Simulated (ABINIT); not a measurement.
**ZrN: single-point calculation**

- system: ZrN (Fm-3m, 2 atoms in the cell)
- method: Kohn-Sham DFT of a periodic cell, PBEsol, JTH PAW PBE v2.0, no spin polarisation (ABINIT 10.8.3)

The structure derives from an entry of the Crystallography Open Database.

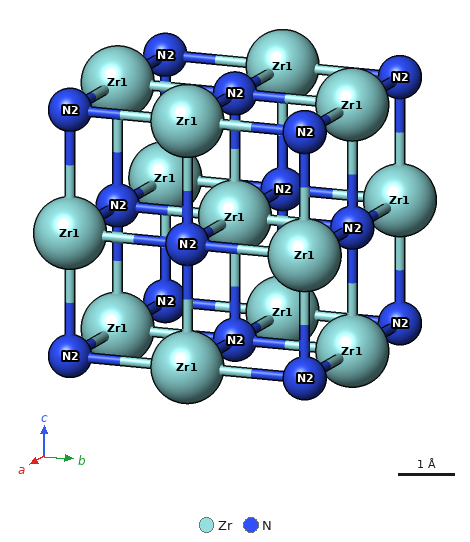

The structure (ball-and-stick view of the cell 4 times as large as that of the calculation, set on its symmetry axes, seen slightly off an axis; atoms are numbered from 1 in the order of the input). Near neighbours in the crystal (not all of them lie inside the picture): Zr has 6 N at 2.30 Å; N has 6 Zr at 2.30 Å.

### Summary

| quantity | value |
| --- | --- |
| outcome | converged |
| space group (tolerance 0.01 Å) | Fm-3m (225) |
| electrons treated | 17 |
| free energy | −1568.3330 eV |
| Fermi energy | 13.660 eV |
| gap on the k-point mesh | none (metallic) |
| pressure | −8.01 GPa |
| largest force (length of the vector) | under 0.001 eV/Å |
| hardware | 1 thread of Arm Neoverse V2, 24 GiB of memory available, shared host |
| wall time | 9.6 s |
| peak memory | 0.11 GiB |

### Notes

The cell holds an odd number of electrons but the run has no spin polarisation. The k-point mesh may be coarse for a cell of this size, so the results may not be converged.

### Input
```
pp_dirpath "./"
pseudos "Zr.GGA_PBE-JTH.xml, N.GGA_PBE-JTH.xml"

acell 6.1466955236 6.1466955236 6.1466955236
rprim
     0.0000000000     0.7071067812     0.7071067812
     0.7071067812     0.0000000000     0.7071067812
     0.7071067812     0.7071067812     0.0000000000
ntypat 2
znucl 40 7
natom 2
typat 1 2
xred
     0.5000000000     0.5000000000     0.5000000000
     0.0000000000     0.0000000000     0.0000000000

ecut 680.284656 eV
pawecutdg 47.0

kptopt 1
ngkpt 4 4 4
nshiftk 1
shiftk 0.0 0.0 0.0

ixc -116133

nband 13
occopt 3
tsmear 0.05 eV

nstep 100
tolvrs 1.0e-9

iomode 3
prtwf 0
prtden 0
prteig 0
prtebands 0
enunit 2
prtvol 2
```

Command:
```bash
abinit run.abi > log 2>&1
```

### The program's output
```
.Version 10.8.3 of ABINIT
 Symmetries : space group Fm -3 m (#225); Bravais cF (face-center cubic)
================================================================================
 Values of the parameters that define the memory need of the present run
     intxc =       0    ionmov =       0      iscf =      17    lmnmax =      18
     lnmax =       6     mgfft =      30  mpssoang =       3    mqgrid =    3001
     natom =       2  nloc_mem =       2    nspden =       1   nspinor =       1
    nsppol =       1      nsym =      48    n1xccc =       1    ntypat =       2
    occopt =       3   xclevel =       2
       mpw =         992          nfft =       27000          nkpt =           8
 PAW method is used; the additional fine FFT grid is defined by:
   mgfftf=        40    nfftf =     64000
================================================================================
================================================================================

--------------------------------------------------------------------------------
------------- Echo of variables that govern the present computation ------------
--------------------------------------------------------------------------------
 -outvars: echo values of preprocessed input variables --------
            acell      6.1466955236E+00  6.1466955236E+00  6.1466955236E+00 Bohr
              amu      9.12240000E+01  1.40067400E+01
             ecut      2.50000000E+01 Hartree
           enunit           2
              ixc     -116133
         kptrlatt        4    0    0      0    4    0      0    0    4
          kptrlen      2.45867821E+01
            natom           2
            nband          13
            ngfft          30      30      30
          ngfftdg          40      40      40
             nkpt           8
            nstep         100
             nsym          48
           ntypat           2
           occopt           3
        pawecutdg      4.70000000E+01 Hartree
         pawxcdev           0
           prtden           0
        prtebands           0
           prteig           0
           prtvol           2
            prtwf           0
            rprim      0.0000000000E+00  7.0710678120E-01  7.0710678120E-01
                       7.0710678120E-01  0.0000000000E+00  7.0710678120E-01
                       7.0710678120E-01  7.0710678120E-01  0.0000000000E+00
          spgroup         225
           tolvrs      1.00000000E-09
           tsmear      1.83746611E-03 Hartree
            typat      1  2
           useylm           1
           xangst      2.2999999985E+00  2.2999999985E+00  2.2999999985E+00
                       0.0000000000E+00  0.0000000000E+00  0.0000000000E+00
            xcart      4.3463700867E+00  4.3463700867E+00  4.3463700867E+00
                       0.0000000000E+00  0.0000000000E+00  0.0000000000E+00
             xred      5.0000000000E-01  5.0000000000E-01  5.0000000000E-01
                       0.0000000000E+00  0.0000000000E+00  0.0000000000E+00
            znucl       40.00000    7.00000

================================================================================

 chkinp: Checking input parameters for consistency.

================================================================================
== DATASET  1 ==================================================================

--- !DatasetInfo
iteration_state: {dtset: 1, }
dimensions: {natom: 2, nkpt: 8, mband: 13, nsppol: 1, nspinor: 1, nspden: 1, mpw: 992, }
cutoff_energies: {ecut:  25.0, pawecutdg:  47.0, }
electrons: {nelect:   1.70000000E+01, charge:   0.00000000E+00, occopt:   3.00000000E+00, tsmear:   1.83746611E-03, }
meta: {optdriver: 0, ionmov: 0, optcell: 0, iscf: 17, paral_kgb: 0, }
...

 Real(R)+Recip(G) space primitive vectors, cartesian coordinates (Bohr,Bohr^-1):
 R(1)=  0.0000000  4.3463701  4.3463701  G(1)= -0.1150385  0.1150385  0.1150385
 R(2)=  4.3463701  0.0000000  4.3463701  G(2)=  0.1150385 -0.1150385  0.1150385
 R(3)=  4.3463701  4.3463701  0.0000000  G(3)=  0.1150385  0.1150385 -0.1150385
 Unit cell volume ucvol=  1.6421397E+02 bohr^3
 Angles (23,13,12)=  6.00000000E+01  6.00000000E+01  6.00000000E+01 degrees

 Coarse grid specifications (used for wave-functions):

 getcut: wavevector=  0.0000  0.0000  0.0000  ngfft=  30  30  30
         ecut(hartree)=     25.000   => boxcut(ratio)=   2.17083

 Fine grid specifications (used for densities):

 getcut: wavevector=  0.0000  0.0000  0.0000  ngfft=  40  40  40
         ecut(hartree)=     47.000   => boxcut(ratio)=   2.10865

--- Pseudopotential description ------------------------------------------------
- pspini: atom type   1  psp file is ./Zr.GGA_PBE-JTH.xml
 Pseudopotential format is: paw10
 basis_size (lnmax)=  6 (lmn_size= 18), orbitals=   0   0   1   1   2   2
 Spheres core radius: rc_sph= 2.22030268
 Shapefunction is BESSEL type: shapef(r,l)=aa(1,l)*jl(q(1,l)*r)+aa(2,l)*jl(q(2,l)*r)
 Radius for shape functions =  2.22030268
 Compensation charge density is not taken into account in XC energy/potential

- pspini: atom type   2  psp file is ./N.GGA_PBE-JTH.xml
 Pseudopotential format is: paw10
 basis_size (lnmax)=  4 (lmn_size=  8), orbitals=   0   0   1   1
 Spheres core radius: rc_sph= 1.20497474
 Shapefunction is SIN type: shapef(r)=[sin(pi*r/rshp)/(pi*r/rshp)]**2
 Radius for shape functions =  1.00243812
 Compensation charge density is not taken into account in XC energy/potential

   3.17775973E+02                                ecore*ucvol(ha*bohr**3)
--------------------------------------------------------------------------------

================================================================================

--- !BeginCycle
iteration_state: {dtset: 1, }
solver: {iscf: 17, nstep: 100, nline: 4, wfoptalg: 10, }
tolerances: {tolvrs: 1.00E-09, }
...

     iter   Etot(hartree)      deltaE(h)  residm     nres2
 ETOT  1  -57.659121033417    -5.766E+01 2.514E-01 4.145E+01
 ETOT  2  -57.665445652877    -6.325E-03 6.487E-03 2.511E+01
 ETOT  3  -57.635265921281     3.018E-02 2.390E-03 1.071E+00
 ETOT  4  -57.635541289776    -2.754E-04 5.460E-04 1.660E-01
 ETOT  5  -57.635170343360     3.709E-04 1.326E-04 7.373E-03
 ETOT  6  -57.635172904529    -2.561E-06 7.227E-05 4.917E-04
 ETOT  7  -57.635173021529    -1.170E-07 4.000E-05 2.631E-05
 ETOT  8  -57.635172986798     3.473E-08 7.600E-05 6.057E-06
 ETOT  9  -57.635172980981     5.817E-09 3.158E-05 8.745E-07
 ETOT 10  -57.635172980117     8.639E-10 5.307E-05 2.244E-09
 ETOT 11  -57.635172980163    -4.601E-11 2.204E-05 3.583E-08
 ETOT 12  -57.635172980128     3.546E-11 3.833E-05 3.514E-09
 ETOT 13  -57.635172980124     3.439E-12 1.579E-05 8.373E-13

 At SCF step   13       nres2   =  8.37E-13 < tolvrs=  1.00E-09 =>converged.

 Cartesian components of stress tensor (hartree/bohr^3)
  sigma(1 1)=  2.72154347E-04  sigma(3 2)=  0.00000000E+00
  sigma(2 2)=  2.72154347E-04  sigma(3 1)=  0.00000000E+00
  sigma(3 3)=  2.72154347E-04  sigma(2 1)=  0.00000000E+00

--- !ResultsGS
iteration_state: {dtset: 1, }
comment   : Summary of ground state results
lattice_vectors:
- [  0.0000000,   4.3463701,   4.3463701, ]
- [  4.3463701,   0.0000000,   4.3463701, ]
- [  4.3463701,   4.3463701,   0.0000000, ]
lattice_lengths: [   6.14670,    6.14670,    6.14670, ]
lattice_angles: [ 60.000,  60.000,  60.000, ] # degrees, (23, 13, 12)
lattice_volume:   1.6421397E+02
convergence: {deltae:  3.439E-12, res2:  8.373E-13, residm:  1.579E-05, diffor: null, }
etotal    :  -5.76351730E+01
entropy   :   0.00000000E+00
fermie    :   5.01997993E-01
cartesian_stress_tensor: # hartree/bohr^3
- [  2.72154347E-04,   0.00000000E+00,   0.00000000E+00, ]
- [  0.00000000E+00,   2.72154347E-04,   0.00000000E+00, ]
- [  0.00000000E+00,   0.00000000E+00,   2.72154347E-04, ]
pressure_GPa:  -8.0071E+00
xred      :
- [  5.0000E-01,   5.0000E-01,   5.0000E-01, Zr]
- [  0.0000E+00,   0.0000E+00,   0.0000E+00,  N]
cartesian_forces: # hartree/bohr
- [ -0.00000000E+00,  -0.00000000E+00,  -0.00000000E+00, ]
- [ -0.00000000E+00,  -0.00000000E+00,  -0.00000000E+00, ]
force_length_stats: {min:   0.00000000E+00, max:   0.00000000E+00, mean:   0.00000000E+00, }
...

 Integrated electronic density in atomic spheres:
 ------------------------------------------------
 Atom  Sphere_radius  Integrated_density
    1        2.22030          9.06066928
    2        1.20497          2.55290182

================================================================================

 ----iterations are completed or convergence reached----

 Mean square residual over all n,k,spin=   15.229E-08; max=  15.792E-06
   0.0000  0.0000  0.0000    1  1.85951E-14 kpt; spin; max resid(k); each band:
  1.21E-15 1.12E-16 1.07E-16 1.06E-16 3.53E-15 7.13E-15 1.02E-15 2.95E-15
  2.28E-16 2.28E-16 2.28E-16 6.64E-15 1.86E-14
   0.2500  0.0000  0.0000    1  4.55188E-08 kpt; spin; max resid(k); each band:
  2.58E-15 1.70E-15 5.00E-16 5.01E-16 1.65E-14 4.22E-14 7.77E-14 8.56E-14
  5.94E-14 1.37E-14 1.37E-14 5.30E-14 4.55E-08
   0.5000  0.0000  0.0000    1  1.11575E-13 kpt; spin; max resid(k); each band:
  2.18E-15 9.68E-15 3.23E-17 3.23E-17 1.91E-14 6.65E-14 1.12E-13 2.82E-14
  4.64E-14 3.01E-14 3.65E-14 2.73E-14 7.05E-14
   0.2500  0.2500  0.0000    1  7.07783E-14 kpt; spin; max resid(k); each band:
  3.48E-15 2.71E-15 7.98E-16 7.99E-16 7.08E-14 3.68E-15 4.58E-14 3.99E-14
  2.81E-17 1.28E-16 4.05E-14 4.03E-14 5.55E-14
   0.5000  0.2500  0.0000    1  1.12687E-13 kpt; spin; max resid(k); each band:
  1.67E-15 6.02E-15 1.63E-15 6.26E-16 6.58E-14 5.55E-14 3.45E-14 6.63E-14
  4.42E-14 5.66E-14 1.32E-14 5.15E-14 1.13E-13
  -0.2500  0.2500  0.0000    1  1.57923E-05 kpt; spin; max resid(k); each band:
  2.54E-15 3.20E-15 2.12E-15 2.86E-16 4.29E-14 4.71E-14 1.16E-13 6.89E-14
  5.96E-14 6.90E-17 4.96E-14 4.72E-14 1.58E-05
   0.5000  0.5000  0.0000    1  9.26302E-14 kpt; spin; max resid(k); each band:
  6.54E-16 2.90E-15 7.71E-16 7.79E-16 9.26E-14 3.95E-15 2.38E-16 1.74E-15
  1.73E-15 4.95E-17 7.09E-17 7.09E-17 5.25E-14
  -0.2500  0.5000  0.2500    1  6.71553E-14 kpt; spin; max resid(k); each band:
  2.22E-15 2.38E-15 2.39E-15 1.32E-15 6.72E-14 1.97E-14 5.32E-14 5.32E-14
  5.29E-14 5.29E-14 4.75E-17 3.90E-14 4.35E-14
 reduced coordinates (array xred) for    2 atoms
       0.500000000000      0.500000000000      0.500000000000
       0.000000000000      0.000000000000      0.000000000000
 rms dE/dt=  0.0000E+00; max dE/dt=  0.0000E+00; dE/dt below (all hartree)
    1       0.000000000000      0.000000000000      0.000000000000
    2       0.000000000000      0.000000000000      0.000000000000

 cartesian coordinates (angstrom) at end:
    1      2.29999999847668     2.29999999847668     2.29999999847668
    2      0.00000000000000     0.00000000000000     0.00000000000000

 cartesian forces (hartree/bohr) at end:
    1     -0.00000000000000    -0.00000000000000    -0.00000000000000
    2     -0.00000000000000    -0.00000000000000    -0.00000000000000
 frms,max,avg= 0.0000000E+00 0.0000000E+00   0.000E+00  0.000E+00  0.000E+00 h/b

 cartesian forces (eV/Angstrom) at end:
    1     -0.00000000000000    -0.00000000000000    -0.00000000000000
    2     -0.00000000000000    -0.00000000000000    -0.00000000000000
 frms,max,avg= 0.0000000E+00 0.0000000E+00   0.000E+00  0.000E+00  0.000E+00 e/A
 length scales=  6.146695523600  6.146695523600  6.146695523600 bohr
              =  3.252691191242  3.252691191242  3.252691191242 angstroms
 Fermi (or HOMO) energy (hartree) =   0.50200   Average Vxc (hartree)=  -0.46672
 Eigenvalues (hartree) for nkpt=   8  k points:
 kpt#   1, nband= 13, wtk=  0.01563, kpt=  0.0000  0.0000  0.0000 (reduced coord)
  -1.30095   -0.47986   -0.47986   -0.47986   -0.07595    0.42213    0.42213    0.42213
   0.50281    0.50281    0.50281    0.57466    0.57466
      occupation numbers for kpt#   1
   2.00000    2.00000    2.00000    2.00000    2.00000    2.00000    2.00000    2.00000
   0.78223    0.78223    0.78223    0.00000    0.00000
 kpt#   2, nband= 13, wtk=  0.12500, kpt=  0.2500  0.0000  0.0000 (reduced coord)
  -1.29845   -0.50187   -0.48158   -0.48158   -0.03726    0.31244    0.35089    0.35089
   0.54055    0.55704    0.55704    0.68945    0.68945
      occupation numbers for kpt#   2
   2.00000    2.00000    2.00000    2.00000    2.00000    2.00000    2.00000    2.00000
   0.00000    0.00000    0.00000    0.00000    0.00000
 kpt#   3, nband= 13, wtk=  0.06250, kpt=  0.5000  0.0000  0.0000 (reduced coord)
  -1.29591   -0.52157   -0.48327   -0.48327    0.00505    0.23750    0.31082    0.31082
   0.62834    0.63053    0.63053    0.68892    0.79944
      occupation numbers for kpt#   3
   2.00000    2.00000    2.00000    2.00000    2.00000    2.00000    2.00000    2.00000
   0.00000    0.00000    0.00000    0.00000    0.00000
 kpt#   4, nband= 13, wtk=  0.09375, kpt=  0.2500  0.2500  0.0000 (reduced coord)
  -1.29763   -0.49921   -0.48635   -0.48635   -0.04319    0.29983    0.39477    0.39477
   0.43536    0.60402    0.61825    0.61825    0.64602
      occupation numbers for kpt#   4
   2.00000    2.00000    2.00000    2.00000    2.00000    2.00000    2.00000    2.00000
   2.00000    0.00000    0.00000    0.00000    0.00000
 kpt#   5, nband= 13, wtk=  0.37500, kpt=  0.5000  0.2500  0.0000 (reduced coord)
  -1.29511   -0.51234   -0.49388   -0.48807   -0.02683    0.29580    0.33445    0.35037
   0.49776    0.64638    0.65321    0.71867    0.72425
      occupation numbers for kpt#   5
   2.00000    2.00000    2.00000    2.00000    2.00000    2.00000    2.00000    2.00000
   1.81889    0.00000    0.00000    0.00000    0.00000
 kpt#   6, nband= 13, wtk=  0.18750, kpt= -0.2500  0.2500  0.0000 (reduced coord)
  -1.29594   -0.50973   -0.49490   -0.48335   -0.01670    0.27298    0.32171    0.34673
   0.57829    0.58338    0.61980    0.66552    0.79899
      occupation numbers for kpt#   6
   2.00000    2.00000    2.00000    2.00000    2.00000    2.00000    2.00000    2.00000
   0.00000    0.00000    0.00000    0.00000    0.00000
 kpt#   7, nband= 13, wtk=  0.04688, kpt=  0.5000  0.5000  0.0000 (reduced coord)
  -1.29430   -0.51317   -0.49273   -0.49273   -0.05541    0.35068    0.39026    0.40310
   0.40310    0.64012    0.68360    0.68360    0.69780
      occupation numbers for kpt#   7
   2.00000    2.00000    2.00000    2.00000    2.00000    2.00000    2.00000    2.00000
   2.00000    0.00000    0.00000    0.00000    0.00000
 kpt#   8, nband= 13, wtk=  0.09375, kpt= -0.2500  0.5000  0.2500 (reduced coord)
  -1.29428   -0.50318   -0.50318   -0.49496   -0.03374    0.31990    0.34438    0.34438
   0.55530    0.55530    0.68400    0.68591    0.73269
      occupation numbers for kpt#   8
   2.00000    2.00000    2.00000    2.00000    2.00000    2.00000    2.00000    2.00000
   0.00000    0.00000    0.00000    0.00000    0.00000
 Fermi (or HOMO) energy (eV) =  13.66006   Average Vxc (eV)= -12.70012
 Eigenvalues (   eV  ) for nkpt=   8  k points:
 kpt#   1, nband= 13, wtk=  0.01563, kpt=  0.0000  0.0000  0.0000 (reduced coord)
 -35.40071  -13.05770  -13.05770  -13.05770   -2.06667   11.48668   11.48668   11.48668
  13.68219   13.68219   13.68219   15.63739   15.63739
 kpt#   2, nband= 13, wtk=  0.12500, kpt=  0.2500  0.0000  0.0000 (reduced coord)
 -35.33266  -13.65671  -13.10453  -13.10453   -1.01394    8.50184    9.54818    9.54818
  14.70913   15.15786   15.15786   18.76090   18.76091
 kpt#   3, nband= 13, wtk=  0.06250, kpt=  0.5000  0.0000  0.0000 (reduced coord)
 -35.26347  -14.19253  -13.15048  -13.15048    0.13743    6.46271    8.45786    8.45786
  17.09797   17.15763   17.15763   18.74649   21.75377
 kpt#   4, nband= 13, wtk=  0.09375, kpt=  0.2500  0.2500  0.0000 (reduced coord)
 -35.31044  -13.58423  -13.23433  -13.23433   -1.17537    8.15889   10.74233   10.74233
  11.84668   16.43610   16.82335   16.82335   17.57897
 kpt#   5, nband= 13, wtk=  0.37500, kpt=  0.5000  0.2500  0.0000 (reduced coord)
 -35.24167  -13.94146  -13.43916  -13.28111   -0.72997    8.04914    9.10086    9.53407
  13.54472   17.58895   17.77466   19.55592   19.70794
 kpt#   6, nband= 13, wtk=  0.18750, kpt= -0.2500  0.2500  0.0000 (reduced coord)
 -35.26426  -13.87046  -13.46682  -13.15269   -0.45446    7.42803    8.75412    9.43507
  15.73609   15.87457   16.86560   18.10962   21.74172
 kpt#   7, nband= 13, wtk=  0.04688, kpt=  0.5000  0.5000  0.0000 (reduced coord)
 -35.21964  -13.96400  -13.40775  -13.40775   -1.50781    9.54258   10.61945   10.96887
  10.96887   17.41867   18.60170   18.60170   18.98808
 kpt#   8, nband= 13, wtk=  0.09375, kpt= -0.2500  0.5000  0.2500 (reduced coord)
 -35.21902  -13.69210  -13.69210  -13.46865   -0.91821    8.70501    9.37095    9.37095
  15.11061   15.11061   18.61258   18.66462   19.93756
 Total charge density [el/Bohr^3]
)     Maximum=    7.2685E-01  at reduced coord.    0.4750    0.5000    0.5500
)Next maximum=    7.2685E-01  at reduced coord.    0.5000    0.4750    0.5500
)     Minimum=    1.7849E-02  at reduced coord.    0.2500    0.2500    0.2500
)Next minimum=    1.7849E-02  at reduced coord.    0.7500    0.7500    0.7500
   Integrated=    1.7000E+01

--- !EnergyTerms
iteration_state     : {dtset: 1, }
comment             : Components of total free energy in Hartree
kinetic             :  1.80684531018337E+01
hartree             :  7.28799867114450E+00
xc                  : -9.45120773001149E+00
Ewald energy        : -5.20899980121450E+01
psp_core            :  1.93513359374868E+00
local_psp           : -3.54874387891682E+01
PAW spherical_terms :  1.21024199425310E+01
internal            : -5.76346392220669E+01
'-kT*entropy'       : -5.33984321034996E-04
total_energy        : -5.76351732063879E+01
total_energy_eV     : -1.56833295947304E+03
...

--- !EnergyTermsDC
iteration_state     : {dtset: 1, }
comment             : '"Double-counting" decomposition of free energy'
band_energy         : -3.15587170667275E+00
Ewald energy        : -5.20899980121450E+01
psp_core            :  1.93513359374868E+00
xc_dc               : -5.83138335579288E+00
PAW spherical_terms :  1.50748048505867E+00
internal            : -5.76346389958033E+01
'-kT*entropy'       : -5.33984321034996E-04
total_energy_dc     : -5.76351729801244E+01
total_energy_dc_eV  : -1.56833295331609E+03
...

--- !EnergyTermsWithPAWCore
iteration_state     : {dtset: 1, }
comment             : 'Components of total free energy, including PAW core contributions'
Total energy        : -3.65147409443178E+03
Total energy DC     : -3.65147409420551E+03
Total energy (eV)   : -9.93616719507767E+04
Total energy DC (eV): -9.93616719446198E+04
...

 Cartesian components of stress tensor (hartree/bohr^3)
  sigma(1 1)=  2.72154347E-04  sigma(3 2)=  0.00000000E+00
  sigma(2 2)=  2.72154347E-04  sigma(3 1)=  0.00000000E+00
  sigma(3 3)=  2.72154347E-04  sigma(2 1)=  0.00000000E+00

-Cartesian components of stress tensor (GPa)         [Pressure= -8.0071E+00 GPa]
- sigma(1 1)=  8.00705733E+00  sigma(3 2)=  0.00000000E+00
- sigma(2 2)=  8.00705733E+00  sigma(3 1)=  0.00000000E+00
- sigma(3 3)=  8.00705733E+00  sigma(2 1)=  0.00000000E+00

== END DATASET(S) ==============================================================
================================================================================

 -outvars: echo values of variables after computation  --------
            acell      6.1466955236E+00  6.1466955236E+00  6.1466955236E+00 Bohr
           etotal     -5.7635172980E+01
            fcart     -0.0000000000E+00 -0.0000000000E+00 -0.0000000000E+00
                      -0.0000000000E+00 -0.0000000000E+00 -0.0000000000E+00
            rprim      0.0000000000E+00  7.0710678120E-01  7.0710678120E-01
                       7.0710678120E-01  0.0000000000E+00  7.0710678120E-01
                       7.0710678120E-01  7.0710678120E-01  0.0000000000E+00
           strten      2.7215434682E-04  2.7215434682E-04  2.7215434682E-04
                       0.0000000000E+00  0.0000000000E+00  0.0000000000E+00
           xangst      2.2999999985E+00  2.2999999985E+00  2.2999999985E+00
                       0.0000000000E+00  0.0000000000E+00  0.0000000000E+00
             xred      5.0000000000E-01  5.0000000000E-01  5.0000000000E-01
                       0.0000000000E+00  0.0000000000E+00  0.0000000000E+00
 Calculation completed.
```
